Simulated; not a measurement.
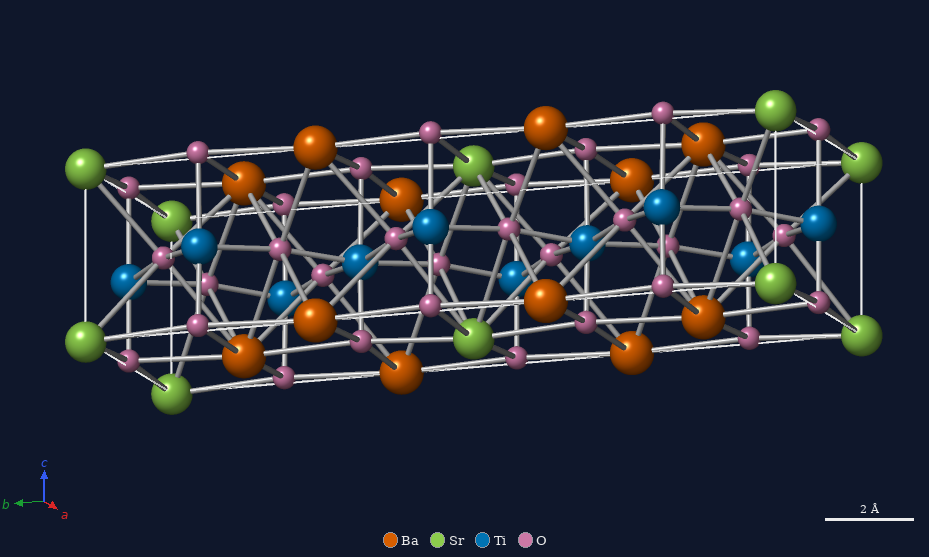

The crystal in a ball-and-stick representation, seen from a general direction. Lines trace the edges of the conventional unit cell.

Ba2SrTi3O9, space group Cmm2 (No. 35), a = 5.59 Å, b = 16.76 Å, c = 4.04 Å, α = 90.00°, β = 90.00°, γ = 90.00°.

Results below were computed with an electronic-structure code, DFT r2SCAN, scalar-relativistic, plane waves, PAW; the settings were E_cut = 500 eV, k-points about 0.20 Å⁻¹ apart, Gaussian smearing of 0.02 eV, no spin polarisation.

What does the calculation say: metal or gapped?

A semiconductor at this level, with a gap of 2.24 eV, indirect; the smallest direct gap is 2.54 eV.

What pressure does the calculation give for this cell?

The computed pressure is 0.0 GPa, close to zero.

Provenance: a structure listed in the Materials Project. Earlier steps of the study may have refined or changed the cell and positions. The program was used for an electronic-structure calculation on it.

Time and hardware: the r2SCAN single point behind this (15 atoms in its input) needed 8 min of wall time on 4 threads of Intel Xeon at 2.5 GHz (Skylake/Cascade Lake), with a peak memory of 3.2 GiB. The host was shared, and the program was a development build.
